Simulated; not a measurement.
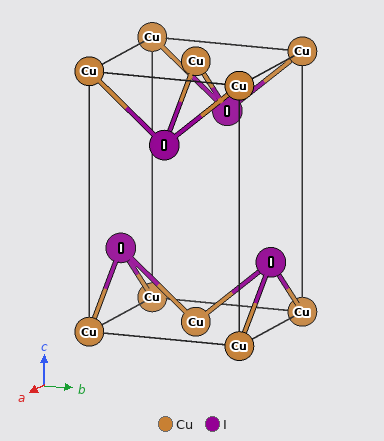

An orthographic ball-and-stick view of the structure, slightly off an axis. The parallelepiped is the conventional unit cell.

> Determine the stoichiometry.

CuI. The cell holds 2 Cu, 2 I, counting shared atoms by their share.

> Lattice type?

Primitive tetragonal.

> Which space group does it belong to?

P4/nmm (No. 129), with Cu on 2a and I on 2c.

> Is the bonded network molecular, chain-like, layered or three-dimensional?

The contacts within bonding distance build CuI layers parallel to (001).

The model was built from a structure listed in the Materials Project. The cell was then strained or its atoms displaced on purpose. It went into a calculation with the program.

The r2SCAN single point behind this (4 atoms in its input) took 12 s on 4 threads of Arm Neoverse N1, with a peak memory of 0.67 GiB. The host was shared, and the program was a development build.
